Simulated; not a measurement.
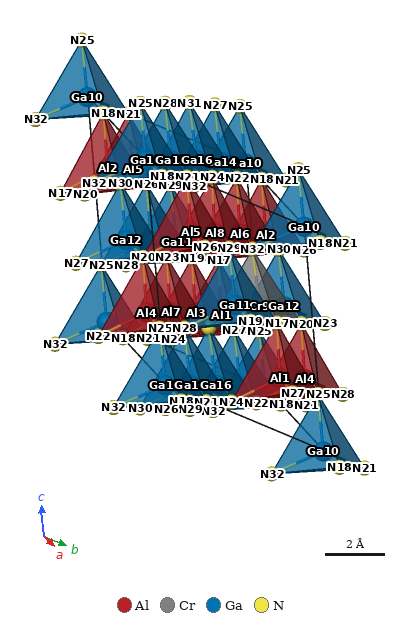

The structure as given in the input (polyhedral view of the cell of the calculation, seen slightly off an axis; polyhedra are completed across the faces of the cell; atoms are numbered from 1 in the order of the input).

## Al8CrGa7N16: a changed input and its effect

System: Al8CrGa7N16 (defect cell, 32 atoms in the cell, total charge +1).
Method of the first run: DFT PBE, scalar-relativistic, plane waves, PAW, spin-polarised.

The structure derives from a Materials Project entry. Text and figures count atoms from 1; the logs count them from 0 in places.

Input file, the first run:
```yaml
crystal:
  lattice:
    - [-6.3365469572, 0.0, -4.4631407452]
    - [6.3365469572, 0.0, -4.4631407452]
    - [0.0, -6.3365469572, 4.4631407452]
  atoms:
    - { symbol: Al, position: [1.00141257, 0.7524926815, 0.2491434936] }
    - { symbol: Al, position: [0.2522690763, 0.0033491878, 0.7508565064] }
    - { symbol: Al, position: [0.2477309237, 0.49858743, 0.2510801115] }
    - { symbol: Al, position: [0.7524926815, 0.00141257, 0.2491434936] }
    - { symbol: Al, position: [1.0033491878, 0.2522690763, 0.7508565064] }
    - { symbol: Al, position: [0.4966508122, 0.7475073185, 0.7489198885] }
    - { symbol: Al, position: [0.49858743, 0.2477309237, 0.2510801115] }
    - { symbol: Al, position: [0.7475073185, 0.4966508122, 0.7489198885] }
    - { symbol: Cr, position: [0.75, 0.75, 0.5], spin: 3.0 }
    - { symbol: Ga, position: [-0.0020669421, -0.0020669421, -0.0053685727] }
    - { symbol: Ga, position: [-0.0033016306, 0.5020669421, 0.5] }
    - { symbol: Ga, position: [0.5020669421, -0.0033016306, 0.5] }
    - { symbol: Ga, position: [0.75, 0.25, 0.0] }
    - { symbol: Ga, position: [0.25, 0.75, 0.0] }
    - { symbol: Ga, position: [0.25, 0.25, 0.5] }
    - { symbol: Ga, position: [0.5033016306, 0.5033016306, 0.0053685727] }
    - { symbol: "N", position: [0.0076448749, 0.7633133908, 0.5] }
    - { symbol: "N", position: [0.2552353174, 0.0048797839, -0.001558614] }
    - { symbol: "N", position: [0.2515252603, 0.5048122698, 0.5] }
    - { symbol: "N", position: [0.7633133908, 0.0076448749, 0.5] }
    - { symbol: "N", position: [0.0048797839, 0.2552353174, -0.001558614] }
    - { symbol: "N", position: [0.5064383979, 0.7567939314, 0.001558614] }
    - { symbol: "N", position: [0.5048122698, 0.2515252603, 0.5] }
    - { symbol: "N", position: [0.7567939314, 0.5064383979, 0.001558614] }
    - { symbol: "N", position: [0.9951877302, 0.9951877302, 0.2467129904] }
    - { symbol: "N", position: [0.2484747397, 0.2484747397, 0.7532870096] }
    - { symbol: "N", position: [0.2447646826, 0.7432060686, 0.2496444665] }
    - { symbol: "N", position: [0.7432060686, 0.2447646826, 0.2496444665] }
    - { symbol: "N", position: [0.9935616021, 0.4951202161, 0.7503555335] }
    - { symbol: "N", position: [0.4951202161, 0.9935616021, 0.7503555335] }
    - { symbol: "N", position: [0.4923551251, 0.4923551251, 0.2556685159] }
    - { symbol: "N", position: [0.7366866092, 0.7366866092, 0.7443314841] }
  host:
    lattice:
      - [3.1682734786, 0.0, 0.0]
      - [0.0, 3.1682734786, 0.0]
      - [0.0, 0.0, 4.4631407452]
    atoms:
      - { symbol: Al, position: [0.5, 0.5, 0.5] }
      - { symbol: Ga, position: [0.0, 0.0, 0.0] }
      - { symbol: "N", position: [0.5, 0.0, 0.7382749166] }
      - { symbol: "N", position: [0.0, 0.5, 0.2617250834] }
total_charge: 1
basis:
  ecutwfc: 420
  xc_grid: 2
kpoints:
  mp_grid: { grid: [4, 4, 4], shift: [0.5, 0.5, 0.5] }
hamiltonian:
  xc: pbe
scf:
  occupations: { method: gaussian, width: 0.01 }
output:
  forces: true
  stress: false
  eigenvalues: true
  populations: true
  charged_corrections:
    defect_position: [0.75, 0.75, 0.5]
    epsilon: [[9.6244, 0.0, 0.0], [0.0, 9.6244, 0.0], [0.0, 0.0, 9.6691]]
  write_density: true
  write_potential: true
  elf: true
  volumetric_format: npy
magnetization:
  spin_polarized: true
relax:
  adjacent_minimum: "off"
  f_tol: 0.025
  max_steps: 45
```

Launched with:
```bash
dft run input.yaml --threads 4 --pin off --max-ram 8192MiB --backend cpu --events-out ev --progress --plain --runs-dir out
```

Hardware: 4 threads of Arm Neoverse V1, 24 GiB of memory available, shared host.

Output, shortened to warnings, some set-up lines, iterations and results (the first run):
```
Basis set: ecut = 420 eV, 6979 PW (Γ), exchange–correlation on 108×108×108 points (8 copies of the dense FFT grid, shifted against one another)
Symmetry: 8 space group operations
k-points: 11 of 64 (time reversal used)
Initial density: superposition of atomic densities (chi_scale 0.1, normalization cell, long waves kept (reshape's long-wave potential 0.07 eV rms))
[...]
SCF iter   1: F=—  HF=-40356.397561 eV  |F-HF|=—  |Δ(HF+E_count)|=         —  Δρ=6.34e-2 (↑6.33e-2 ↓6.34e-2)  dr2=5.71e1  dr2_m=2.74e-1  M=2.000 μB ∫|m|=2.673 μB  β_m=0.30  …
SCF iter   2: F=—  HF=-40344.394969 eV  |F-HF|=—  |Δ(HF+E_count)|=    1.20e1  Δρ=3.42e-2 (↑3.41e-2 ↓3.42e-2)  dr2=1.52e1  dr2_m=1.23e-1  M=2.000 μB ∫|m|=2.726 μB  β_m=0.44  …
SCF iter   3: F=—  HF=-40340.283911 eV  |F-HF|=—  |Δ(HF+E_count)|=    4.11e0  Δρ=1.36e-2 (↑1.36e-2 ↓1.28e-2)  dr2=1.56e0  dr2_m=3.33e-2  M=2.000 μB ∫|m|=2.643 μB  β_m=0.61  …
SCF iter   4: F=—  HF=-40340.072866 eV  |F-HF|=—  |Δ(HF+E_count)|=   2.11e-1  Δρ=5.10e-3 (↑4.76e-3 ↓5.10e-3)  dr2=3.19e-1  dr2_m=1.22e-3  M=2.000 μB ∫|m|=2.578 μB  β_m=0.56  …
SCF iter   5: F=—  HF=-40340.066997 eV  |F-HF|=—  |Δ(HF+E_count)|=   5.87e-3  Δρ=2.07e-3 (↑2.07e-3 ↓1.55e-3)  dr2=1.95e-2  dr2_m=3.30e-3  M=2.000 μB ∫|m|=2.512 μB  β_m=0.78  …
[... 40 lines ...]
SCF iter   4: F=—  HF=-40340.471563 eV  |F-HF|=—  |Δ(HF+E_count)|=   8.65e-7  Δρ=5.09e-6 (↑4.02e-6 ↓5.09e-6)  dr2=4.75e-7  dr2_m=3.38e-9  M=2.000 μB ∫|m|=2.287 μB  β_m=0.81  …
SCF iter   5: F=—  HF=-40340.471564 eV  |F-HF|=—  |Δ(HF+E_count)|=   3.88e-7  Δρ=2.11e-6 (↑1.72e-6 ↓2.11e-6)  dr2=8.28e-8  dr2_m=4.18e-10  M=2.000 μB ∫|m|=2.287 μB  β_m=0.88  …
SCF iter   6: F=-40340.471564 eV  HF=-40340.471564 eV  |F-HF|=6.09e-8  |Δ(HF+E_count)|=   2.65e-8  Δρ=2.49e-6 (↑2.49e-6 ↓1.57e-6)  dr2=4.48e-8  dr2_m=9.43e-10  M=2.000 μB …
SCF 5 converged in 6 iterations: F = -40340.471564 eV  dr2 = 4.48e-8
relax step   5: F+E_penalty+E_count = -40340.47156357 eV  Δ(F+E_penalty+E_count) = -1.932e-4 eV  max|allowed force component| = 9.484e-3 eV/Å  Δτ_max = 0.0015 Å  (6 SCF …
SCF converged after 6 iterations
Magnetization: 2.0000 μB (105.0000 up, 103.0000 down)
Absolute magnetization: 2.2896 μB (∫|ρ↑−ρ↓|, with the PAW one-centre terms)
Spin contamination: 0.0281 ħ² per cell (⟨S²⟩ above its minimum at these occupations)
Per-site moments (μB) at R_I (Å): [(0.002161582040774758, 0.7828853856979776), (0.0021615820407747477, 0.7828853856979783), (0.0021615820407747386, 0.7828853856979787), (0.002161582040774698, 0.7828853856979777), (0.0021615820407747998, 0.7828853856979785), (0.002161582040774833, …
Free energy (F): -40340.471564 eV
Harris-Foulkes:  -40340.471564 eV  (|F-HF|=6.09e-8)
Internal energy: -40340.471564 eV  (E = F + TS)
E sigma→0 (E₀):  -40340.471564 eV
Fermi energy:    9.760359 eV
--- Per-component energies (eV) ---
  E_band       = -291.923452
  E_kinetic    = 3441.222441
  E_local      = -19841.072630  (includes V_loc(G=0)·N_el)
  E_nonlocal   = 3885.055019
  E_hartree    = 8880.871718
  E_xc         = -1898.212404
  E_vxc        = -2033.850348  (∫ρ·V_xc dr)
  E_paw        = -20924.079704  (= ΣΔE_a)
  E_vpaw       = -3505.035491  (= ΣTr[D̂ρ^β])
  E_aug_tail   = 0.001652  (compensation charges beyond the density's cutoff)
  E_ewald      = -13884.257656
  E_smearing   = -0.000000  (= −TS)
  E_closure    = -0.000000  (closes the sum)
  E_deformation_potential = 17.259605  (in the stress; not in F)
  Σ components = -40340.471564   (vs F -40340.471564, Δ=0.00e0)
--- Forces (eV/Å), atoms counted from 1 ---
  atom   1  Al     0.00016124     0.00236027    -0.00295032
[...]
```

For the second run the input was changed thus:
```diff
-    - { symbol: Cr, position: [0.75, 0.75, 0.5], spin: 3.0 }
+    - { symbol: Cr, position: [0.75, 0.75, 0.5], spin: 1.0 }
-total_charge: 1
```

What does this change do to the results?

The total energies belong to different systems, so their difference says nothing on which is more stable or more accurate. The gap on the mesh goes from 1.23 to 0.24 eV. The net moment of the cell goes from 2.00 to 3.00 μB. A charged cell is computed with a uniform neutralising background, so its energy and pressure depend on the cell and aren't those of a real crystal. The SCF takes 15 iterations over all geometry steps against 40. On the same kind of shared host the second run took about 0.39 times as long.

Output, shortened to warnings, some set-up lines, iterations and results (the second run):
```
Basis set: ecut = 420 eV, 6979 PW (Γ), exchange–correlation on 108×108×108 points (8 copies of the dense FFT grid, shifted against one another)
Symmetry: 8 space group operations
k-points: 11 of 64 (time reversal used)
Initial density: superposition of atomic densities (chi_scale 0.1, normalization cell, long waves kept (reshape's long-wave potential 0.07 eV rms))
[...]
SCF iter   1: F=—  HF=-40343.867184 eV  |F-HF|=—  |Δ(HF+E_count)|=         —  Δρ=5.98e-2 (↑5.98e-2 ↓5.90e-2)  dr2=5.21e1  dr2_m=2.68e-1  M=1.495 μB ∫|m|=1.503 μB  β_m=0.30  …
SCF iter   2: F=—  HF=-40334.243134 eV  |F-HF|=—  |Δ(HF+E_count)|=    9.62e0  Δρ=3.71e-2 (↑3.71e-2 ↓3.59e-2)  dr2=1.84e1  dr2_m=3.63e-1  M=1.820 μB ∫|m|=1.824 μB  β_m=0.50  …
SCF iter   3: F=—  HF=-40329.612350 eV  |F-HF|=—  |Δ(HF+E_count)|=    4.63e0  Δρ=1.61e-2 (↑1.58e-2 ↓1.61e-2)  dr2=1.51e0  dr2_m=3.60e-1  M=2.586 μB ∫|m|=2.593 μB  β_m=0.75  …
SCF iter   4: F=—  HF=-40330.036809 eV  |F-HF|=—  |Δ(HF+E_count)|=   4.24e-1  Δρ=8.99e-3 (↑8.99e-3 ↓3.86e-3)  dr2=1.91e-1  dr2_m=1.07e-1  M=3.000 μB ∫|m|=3.085 μB  β_m=0.83  …
SCF iter   5: F=—  HF=-40330.115801 eV  |F-HF|=—  |Δ(HF+E_count)|=         —  Δρ=3.63e-3 (↑3.63e-3 ↓2.91e-3)  dr2=1.05e-1  dr2_m=6.23e-3  M=3.000 μB ∫|m|=3.192 μB  β_m=0.83  …
[... 9 lines ...]
SCF iter   2: F=—  HF=-40330.109053 eV  |F-HF|=—  |Δ(HF+E_count)|=   3.79e-7  Δρ=4.43e-6 (↑4.13e-6 ↓4.43e-6)  dr2=2.56e-7  dr2_m=1.64e-8  M=3.000 μB ∫|m|=3.252 μB  β_m=0.65  …
SCF iter   3: F=—  HF=-40330.109053 eV  |F-HF|=—  |Δ(HF+E_count)|=   1.96e-7  Δρ=2.43e-6 (↑2.31e-6 ↓2.43e-6)  dr2=7.93e-8  dr2_m=6.20e-9  M=3.000 μB ∫|m|=3.252 μB  β_m=0.82  …
SCF iter   4: F=-40330.109053 eV  HF=-40330.109053 eV  |F-HF|=1.16e-8  |Δ(HF+E_count)|=   5.78e-8  Δρ=1.46e-6 (↑1.46e-6 ↓7.41e-7)  dr2=1.09e-8  dr2_m=6.67e-10  M=3.000 μB …
SCF 2 converged in 4 iterations: F = -40330.109053 eV  dr2 = 1.09e-8
relax step   2: F+E_penalty+E_count = -40330.10905347 eV  Δ(F+E_penalty+E_count) = -1.939e-6 eV  max|allowed force component| = 2.108e-3 eV/Å  Δτ_max = 0.0000 Å  (4 SCF …
SCF converged after 4 iterations
Magnetization: 3.0000 μB (106.0000 up, 103.0000 down)
Absolute magnetization: 3.2538 μB (∫|ρ↑−ρ↓|, with the PAW one-centre terms)
Spin contamination: 0.0405 ħ² per cell (⟨S²⟩ above its minimum at these occupations)
Per-site moments (μB) at R_I (Å): [(0.002819350540666389, 0.7844495263201782), (0.002819350540666452, 0.7844495263201782), (0.0028193505406664686, 0.7844495263201778), (0.002819350540666499, 0.7844495263201782), (0.0028193505406664218, 0.7844495263201783), (0.0028193505406664, 0.7844495263201781), …
Free energy (F): -40330.109053 eV
Harris-Foulkes:  -40330.109053 eV  (|F-HF|=1.16e-8)
Internal energy: -40330.109053 eV  (E = F + TS)
E sigma→0 (E₀):  -40330.109053 eV
Fermi energy:    10.503779 eV
--- Per-component energies (eV) ---
  E_band       = -276.145956
  E_kinetic    = 3459.355759
  E_local      = -19760.356694  (includes V_loc(G=0)·N_el)
  E_nonlocal   = 3889.839902
  E_hartree    = 8844.974567
  E_xc         = -1908.776811
  E_vxc        = -2047.562704  (∫ρ·V_xc dr)
  E_paw        = -20926.467407  (= ΣΔE_a)
  E_vpaw       = -3507.375062  (= ΣTr[D̂ρ^β])
  E_aug_tail   = 0.001664  (compensation charges beyond the density's cutoff)
  E_ewald      = -13928.680035
  E_smearing   = -0.000000  (= −TS)
  E_closure    = 0.000000  (closes the sum)
  Σ components = -40330.109053   (vs F -40330.109053, Δ=0.00e0)
--- Forces (eV/Å), atoms counted from 1 ---
  atom   1  Al     0.00012319    -0.00050622     0.00144368
  atom   2  Al     0.00012319     0.00050622     0.00144368
[...]
```

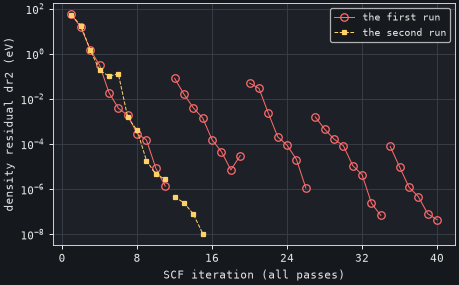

Convergence of the two runs: density residual dr2 against the SCF iteration. A break in a curve parts two SCF passes. The first run takes 40 iterations in all, and the second run takes 15.

The two runs side by side:

| quantity | the first run | the second run |
| --- | --- | --- |
| outcome | converged | converged |
| free energy per atom (eV) | −1260.6397 | −1260.3159 |
| gap on the mesh (eV) | 1.23 | 0.24 |
| net moment of the cell (μB) | 2.00 | 3.00 |
| absolute moment of the cell (μB) | 2.29 | 3.25 |
| largest force (eV/Å) | 0.011 | 0.002 |
| SCF iterations | 40 | 15 |
| irreducible k-points | 11 | 11 |
| wall time (shared host) | 5.7 min | 2.2 min |

For both runs: Semilocal DFT without U tends to delocalise the d electrons of such compounds and to underestimate the gap.
